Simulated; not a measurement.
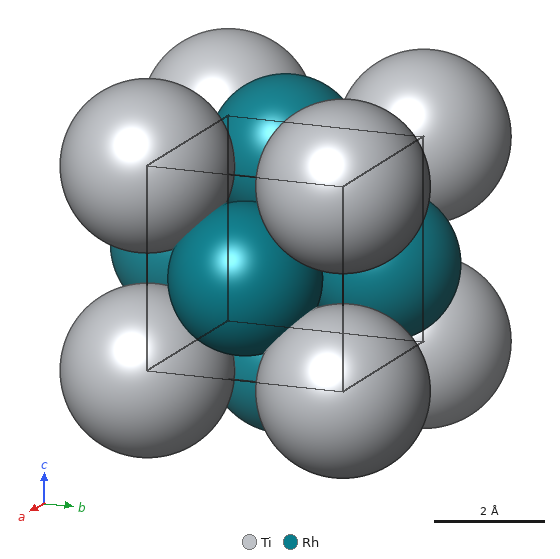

A space-filling rendering, viewed slightly off an axis. The box is the conventional unit cell; atoms on or close to its faces, edges and corners are drawn wherever they repeat.

It has the composition TiRh$_{3}$. The atoms follow space group Pm-3m (No. 221); the Bravais lattice is primitive cubic. The structure is of the kind named Cu₃Au (L1₂) type. Content of the cell: 1 Ti, 3 Rh (Z = 1). Around each Ti lie twelve Rh in a cuboctahedral arrangement at about 2.7 Å. Rh sits among eight Rh and four Ti in a cuboctahedral arrangement (about 2.7 Å to Rh, 2.7 Å to Ti).

The initial geometry was a structure as deposited in the Crystallography Open Database. Earlier steps of the study may have refined or changed the cell and positions. It went into a calculation with the program.

Time and hardware: the PBE single point with spin-orbit coupling behind this (4 atoms in its input) took 72 s of wall time on one thread (processor not recorded). The program was a development build.
